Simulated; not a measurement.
Given this structure:

```yaml
crystal:
  lattice:
    - [3.91806, 0.00000, 0.00000]
    - [0.00000, 3.91806, 0.00000]
    - [0.00000, 0.00000, 3.91806]
  atoms:
    - { symbol: Pt, position: [0.00000, 0.00000, 0.00000] }
    - { symbol: Pt, position: [0.00000, 0.50000, 0.50000] }
    - { symbol: Pt, position: [0.50000, 0.00000, 0.50000] }
    - { symbol: Pt, position: [0.50000, 0.50000, 0.00000] }
```

Summarise the structure in words.

The element is platinum. The lattice is face-centred cubic and the space group Fm-3m (No. 225). Type of structure: face-centred cubic (Cu type). The cell holds four atoms. The coordination shell of Pt holds twelve Pt in a cuboctahedral arrangement at 2.77 Å. The bonds build a three-dimensional framework.

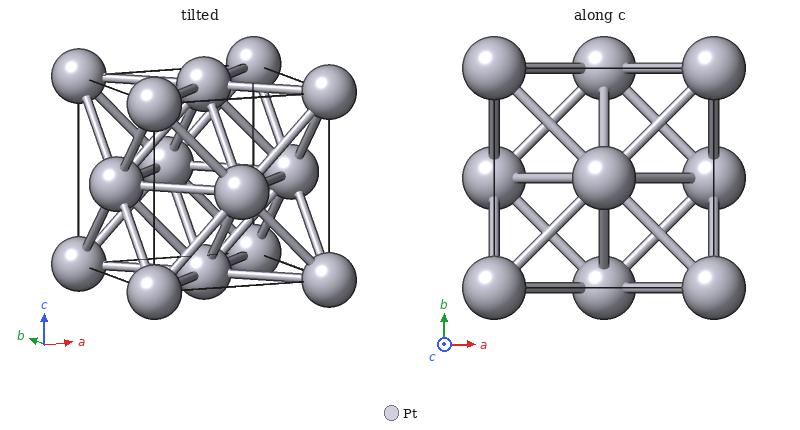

The crystal in a ball-and-stick representation, seen slightly off an axis and along the c axis. Lines trace the edges of the conventional unit cell. Colours: platinum light grey.

Its origin is a structure based on an entry of the Crystallography Open Database. Earlier steps of the study may have refined or changed the cell and positions. It was run through an electronic-structure code as a DFT input.

Cost: a run of the PBEsol single point behind this needed 4.8 s (wall time) on 2 threads of Arm Neoverse V1, with a peak memory of 0.4 GiB. Launch command: `dft run input.yaml --threads 2 --pin off --max-ram 5120MiB --backend cpu --events-out ev --progress --plain --runs-dir out`. The host was shared, and the program was a development build.
